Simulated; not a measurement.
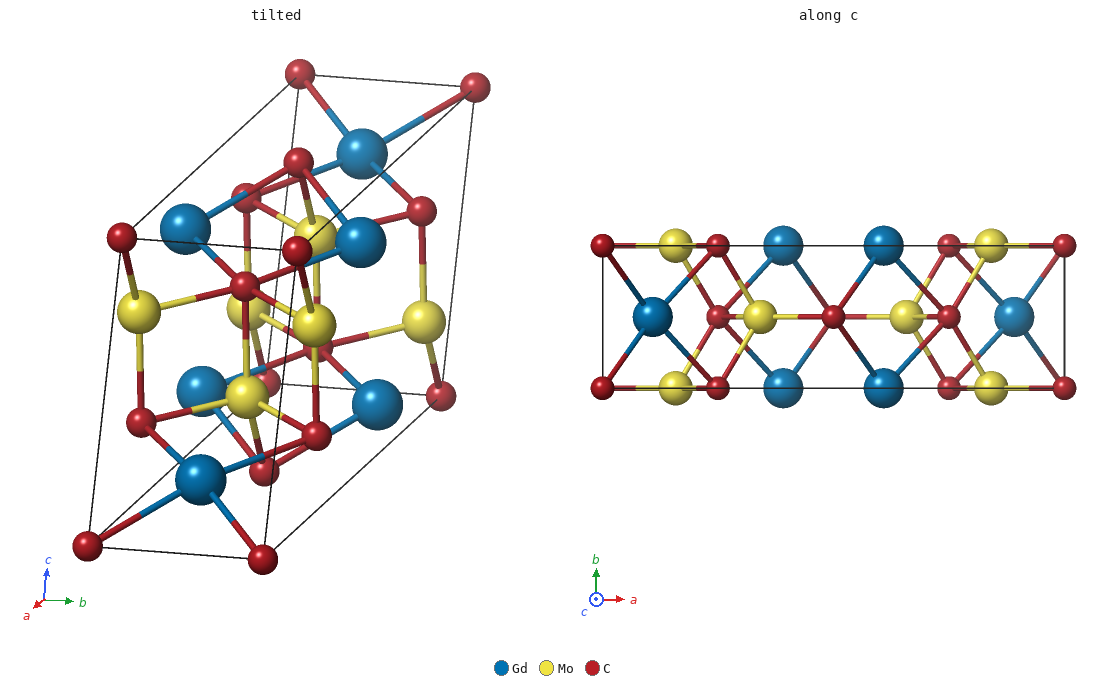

Ball-and-stick representation of a periodic structure, projected slightly off an axis and along the c axis. The box is the conventional unit cell; atoms on or close to its faces, edges and corners are drawn wherever they repeat.

Gd2Mo2C3, space group C2/m (No. 12), a = 11.886 Å, b = 3.367 Å, c = 5.776 Å, α = 90.00°, β = 113.37°, γ = 90.00°. Source of the structure: a measured structure from the Crystallography Open Database. Earlier steps of the study may have refined or changed the cell and positions. It went into a calculation with the program.

This one geometry was computed with an electronic-structure code (DFT, plane waves, PAW) at four levels of theory: LDA, r2SCAN, PBEsol and PBE with spin-orbit coupling.

Question: Which level gives the highest pressure at this volume, and what does that say about its equilibrium volume?

Answer: Highest: r2SCAN (-0.6 GPa) and PBE with spin-orbit coupling (-0.1 GPa), which points to the largest equilibrium volume. Lowest, with the smallest volume: LDA (-9.2 GPa). Levels within 0.5 GPa of each other can't be told apart.

Question: How does the band gap change with the level of theory?

Answer: All levels give a metal.

Question: Collect the results in a table.

Answer:
| level | cutoff (eV) | k-mesh of the run's cell | gap (eV) | pressure (GPa) | absolute moment (μB/atom) |
| --- | --- | --- | --- | --- | --- |
| LDA | 420 | 10×10×6 | metal | -9.2 | 2.05 |
| r2SCAN | 500 | 10×10×6 | metal | -0.6 | 2.12 |
| PBEsol | 420 | 10×10×6 | metal | -5.5 | 2.06 |
| PBE with spin-orbit coupling | 420 | 10×10×6 | metal | -0.1 | 2.05 |

Gaps are taken on the k-mesh, the band path or extra points of each run.

Wall time of the runs with 7 atoms in the input: LDA single point, 16 s; PBEsol single point, 18 s; r2SCAN single point, 51 s; PBE single point with spin-orbit coupling, 3.5 min. They ran on 4 threads of Intel Xeon Platinum 8559C (Emerald Rapids). Launch command: `dft run input.yaml --threads 4 --pin off --max-ram 8192MiB --backend cpu --events-out ev --progress --plain --runs-dir out`. Each time covers all that its run computed. The hosts were shared, so the times are rough. The program was a development build.
